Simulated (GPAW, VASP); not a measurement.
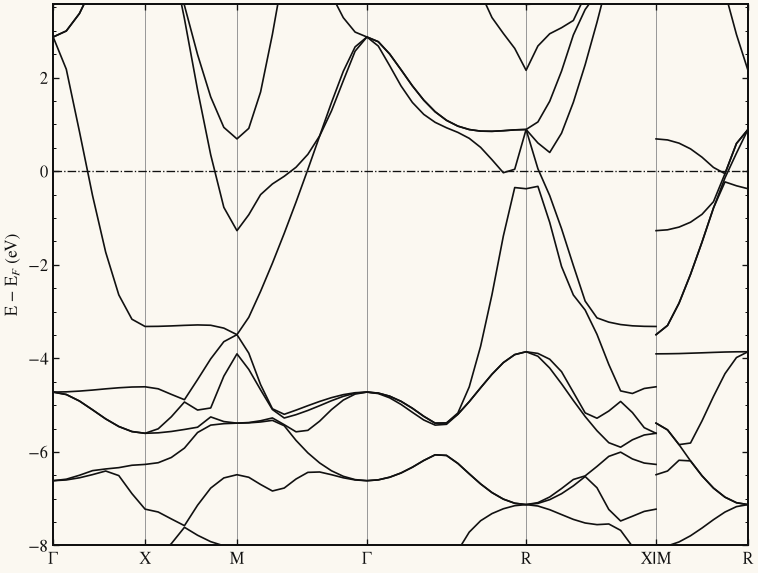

Band structure. Energies are counted from the Fermi level.

**Which of these calculations gave it?**
A. CsCl-type AuAl, space group Pm-3m (No. 221), 2 atoms in the cell (cubic a = 3.224 Å); PBEsol
B. zincblende GaP, space group F-43m, 2 atoms in the primitive cell (cubic a = 5.450 Å); AM05+SOC
C. SiC, space group P6_3mc, 8 atoms in the cell (a = 3.076 Å, c = 10.071 Å (hexagonal axes)); PBE

A. A metal: bands cross the Fermi level along this path. At R the nearest levels lie 0.38 eV below and 0.89 eV above the Fermi level. A simple cubic lattice: the path Γ–X–M–Γ–R–X|M–R runs through the special points of its Brillouin zone.

Level of theory: PBEsol, PAW data sets generated in the run's folder for this functional, no spin polarisation, no spin-orbit coupling, 8×8×8 k mesh, 600 eV cutoff, Fermi-Dirac smearing of 0.05 eV; code GPAW.

Spin-orbit coupling is left out, which matters for Au. The cell is at −5 GPa in this functional. The cell comes from a database of computed structures, and whether it is the stable form of this composition wasn't checked. Bands are joined in order of energy, so crossings between the computed points show as kinks or gaps.

Wall times: AM05 band structure in GPAW (2 atoms), 21 s on one thread of Arm Neoverse V2; PBEsol band structure in GPAW (2 atoms), 45 s on one thread of Arm Neoverse N1. Each time covers all that its run computed. The hosts were shared with other jobs.
